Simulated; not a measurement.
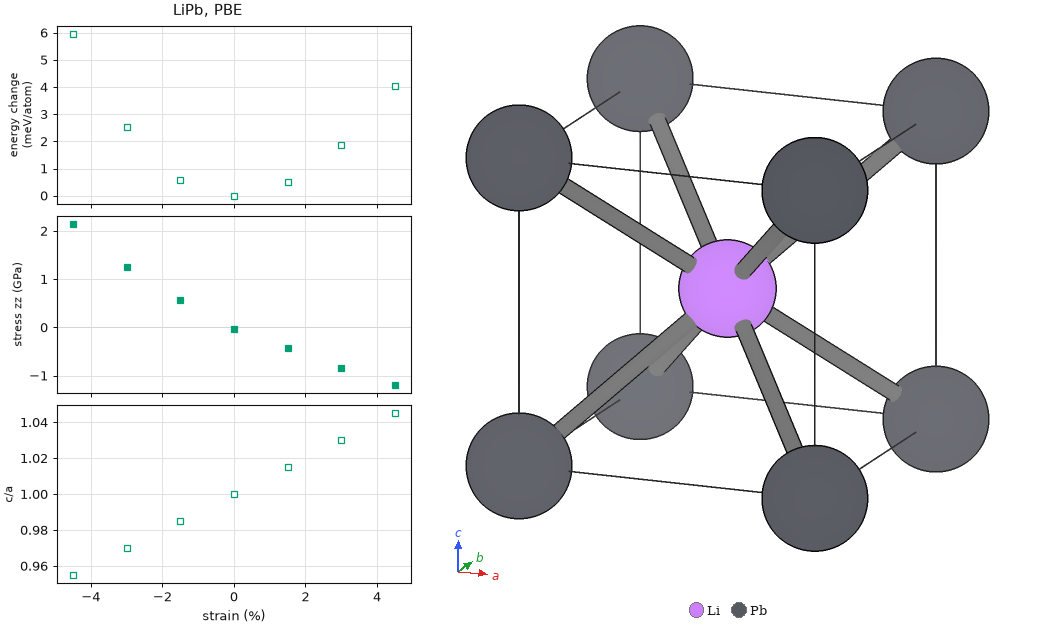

The figure shows the energy change, stress zz and c/a against strain for LiPb, space group Pm-3m (No. 221). The cell is drawn beside the plot.

The given structure:
```xyz
2
Lattice="3.5761 0.0000 0.0000 0.0000 3.5761 0.0000 0.0000 0.0000 3.5761" Properties=species:S:1:pos:R:3 pbc="T T T"
Li    1.7881    1.7881    1.7881
Pb    0.0000    0.0000    0.0000
```

Computed with an electronic-structure code: energy, stress and cell of a relaxed crystal along a series of strains, atoms and what the cell freedom names relaxed within the symmetry; stress is positive in compression; plane waves with PAW datasets, Γ-centred k mesh; energies extrapolated to zero smearing. Level: PBE, no spin polarisation.

- wave cutoff: 420 eV
- k mesh: 12×12×12
- occupations: Gaussian
- smearing width: 0.1 eV
- strain kind: stretch along c with a and b held
- cell freedom: cell held, only c stretched

### Is the given structure stable along this path?

Yes: the energy rises on both sides of the starting structure, which is therefore a minimum along this path.

### How does the stress zz vary with strain?

It falls from 2.15 GPa at strain −4.5 % to −1.20 GPa at 4.5 %, and changes sign near −0.1 %.

### Read off the course of the c/a.

It rises from 0.955 at strain −4.5 % to 1.045 at 4.5 %.

### Is there a gap?

No, the levels on the k mesh show a metal at every point.

Time and hardware: 7 timed runs behind this (PBE single point; inputs of 2 atoms) took 2.9 to 7.2 s of wall time each (median 6.4 s), on one thread (processor not recorded). The program was a development build.
